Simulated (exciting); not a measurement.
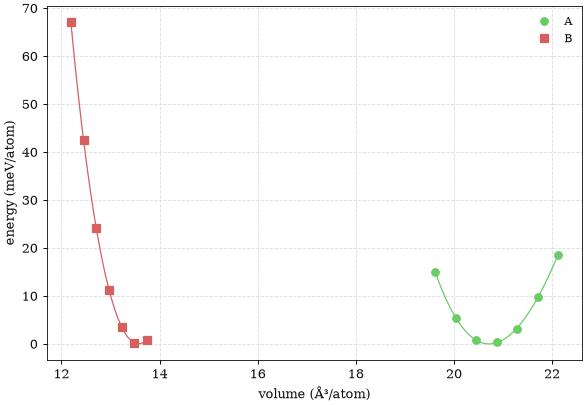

The figure compares two calculations of the energy against volume, each curve from its own zero. The first is for CdO, space group Fm-3m (No. 225).

The cell holds 2 atoms.

Method: all-electron LAPW DFT, no spin polarisation; energies at scaled volumes of the given cell, shape and fractions fixed, counted from the fit's minimum, third-order Birch-Murnaghan fit (exciting sodium). Level: PBE.

k mesh 10×10×10; occupations Fermi–Dirac; smearing width 0.05 eV; potentials all electron LAPW+lo, shipped species files; program settings rgkmax 7.5.

In the second, O is replaced by S on all its sites, which gives CdS in the same structure.

Q: Which of A and B is the second calculation, and what did the change do?

A: A. The equilibrium volume rises from 13.57 to 20.72 Å³/atom (+53 %) and the bulk modulus falls from 125 to 73 GPa (−42 %).

V0 and the bulk modulus come from third-order Birch–Murnaghan fits.

Cost: 14 of the runs behind this (PBE equation of state; inputs of 2 atoms) took 55 s to 2.6 min of wall time each (median 88 s), on one thread of Arm Neoverse V1 or Intel Xeon 6975P-C (Granite Rapids). Launch command: `OMP_NUM_THREADS=1 exciting_smp`. The hosts were shared with other jobs, which can slow a run.
